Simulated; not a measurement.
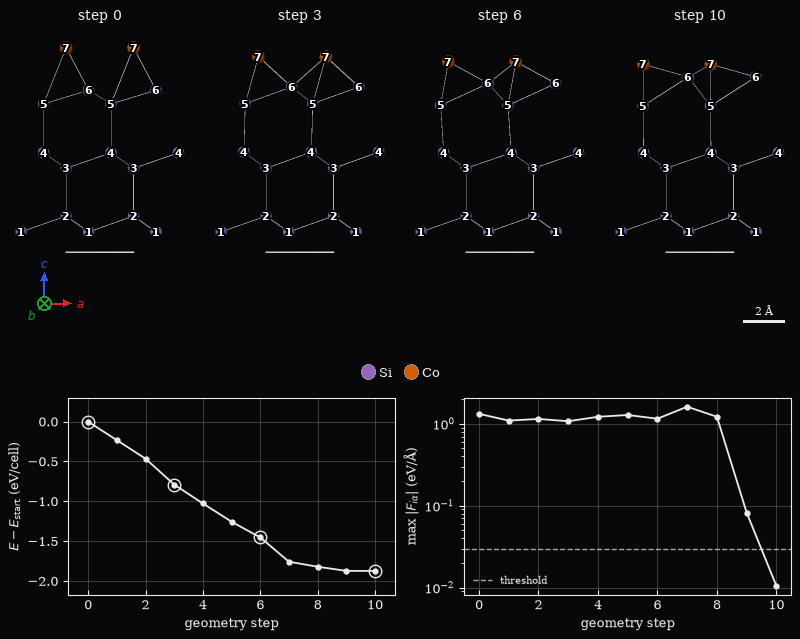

Frames of a constrained relaxation of a slab of composition CoSi$_{6}$ (cut from the Fd-3m phase), marked on the history of the run. Style: ball-and-stick. Shown: the cell of the calculation, outlined in the plane, without the vacuum, along the b axis.

Case: Co put at a bridge Si-Si site. The slab is the (1 1 1) face of Si with Co on it. 3 atoms are held fixed.

Computed with an electronic-structure code, DFT PBEsol, scalar-relativistic, plane waves, PAW.

Input file:
```yaml
crystal:
  lattice:
    - [3.8417168264, 0.0, 0.0]
    - [-1.9208584132, 3.3270243658, 0.0]
    - [0.0, 0.0, 26.0576844708]
  atoms:
    - { symbol: Si, position: [0.3333333333, 0.6666666667, 0.3261993601] }
    - { symbol: Si, position: [0.0, 0.0, 0.3562936366] }
    - { symbol: Si, position: [0.0, 0.0, 0.4465764664] }
    - { symbol: Si, position: [0.6666666667, 0.3333333333, 0.4759187092] }
    - { symbol: Si, position: [0.6666666667, 0.3333333333, 0.5684833002] }
    - { symbol: Si, position: [0.3333333333, 0.6666666667, 0.5943515514] }
    - { symbol: Co, position: [0.0, 0.5, 0.6749419815], spin: 3.0 }
basis:
  ecutwfc: 420
kpoints:
  mp_grid: { grid: [9, 9, 1] }
hamiltonian:
  xc: pbesol
scf:
  occupations: { method: gaussian, width: 0.05 }
output:
  forces: true
  eigenvalues: true
  populations: true
  write_density: true
  write_potential: true
  elf: true
  volumetric_format: npy
magnetization:
  spin_polarized: true
relax:
  adjacent_minimum: "off"
  f_tol: 0.03
  max_steps: 70
  constraints: [{ sites: [0, 1, 2] }]
efield:
  axis: 3
  dipole_correction: true
  ramp_width: 0.04
```

Launched with:
```bash
dft run input.yaml --threads 1 --pin off --max-ram 2560MiB --backend cpu --events-out ev --progress --plain --runs-dir out
```

What happens along the run?

Answer. Over 10 geometry steps the energy falls by 1.873 eV per cell of the calculation. Largest force component left free by the constraints: 1.3 eV/Å at the start, 0.011 eV/Å at the end. The largest move is that of Co7, 1.39 Å at 54° to the normal (−c side). Largest moves by element: Co 1.39 Å, Si 0.65 Å. The cell doesn't change. Among the contacts that change: Si6–Co7 3.608 → 2.306 Å, Si5–Co7 2.988 → 2.056 Å, Si5–Si6 2.318 → 2.654 Å, Si5–Si6 (another image) 2.318 → 2.633 Å. New near contacts form: Si6–Co7 (3.61 → 2.31 Å). Among the angles between lasting bonds that change: Si5–Si6–Si5 111.9° → 93.2°, Si5–Si6–Si5 111.9° → 93.7°, Si4–Si5–Si6 106.9° → 123.3°. The program noted that the starting moments weren't kept. Cost: 12 min on 1 thread of Intel(R) Xeon(R) Platinum 8375C CPU @ 2.90GHz (Ice Lake), with other jobs on the host, peak memory 0.94 GiB. From step 0 to 3: Co7 moves most (0.58 Å), energy −0.789 eV per cell of the calculation. From step 3 to 6: Co7 moves most (0.55 Å), energy −0.663 eV per cell of the calculation. From step 6 to 10: Si6 moves most (0.32 Å), energy −0.420 eV per cell of the calculation.

Limits of the set-up: the periodic images lie only 3.8 Å apart, so the values are limited by the cell's size.
